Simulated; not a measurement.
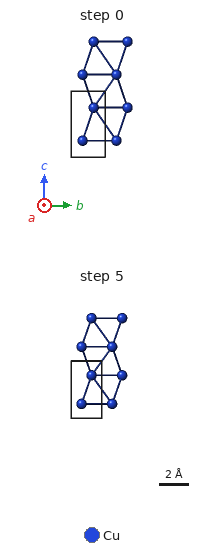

The structure of crystalline Cu (a generated structure, set up in Cmcm) (coarse preliminary run) before (top) and after (bottom) a relaxation, at one scale.

The picture is a ball-and-stick view of the cell of the calculation, repeated 1 × 2 × 2 with one cell outlined, seen along the a axis.

Case: Au → Cu on all its sites, cell and atoms relaxed.

Theory: DFT PBEsol, scalar-relativistic, plane waves, PAW. Settings: plane-wave cutoff 420 eV; k-point mesh 8 × 8 × 4; occupations gaussian; smearing width 0.1 eV; no spin polarisation; cell and atoms relaxed; force threshold 0.05 eV/Å; at most 60 steps.

> What changed between the two?

The energy falls by 499 meV per atom in 4 accepted moves (5 points after the start). The largest force component goes from 0.0034 to 0.0029 eV/Å. The pressure goes from −23.76 to −0.06 GPa. At 1 point the geometry stayed and the basis and grid were re-selected for the new cell (energy shift of 2.6 meV per atom at most each time). No atom moves by more than 0.005 Å relative to the cell. The volume changes by −29.2 %, with a = b 2.828 → 2.555 Å (−9.6 %), c 4.705 → 4.073 Å (−13.4 %), γ 121.5° → 121.4°. Near-neighbour distances that change, for instance: Cu–Cu 2.855 → 2.504 Å, Cu–Cu 2.828 → 2.555 Å, Cu–Cu 2.764 → 2.502 Å. The space group stays Cmcm (No. 63).

The PBEsol cell relaxation behind this (2 atoms in its input) took 25 s on one thread (processor not recorded). The command was `dft run input.yaml --threads 1 --pin off --max-ram 1331MiB --backend cpu --events-out ev --progress --plain --runs-dir out`. The program was a development build.
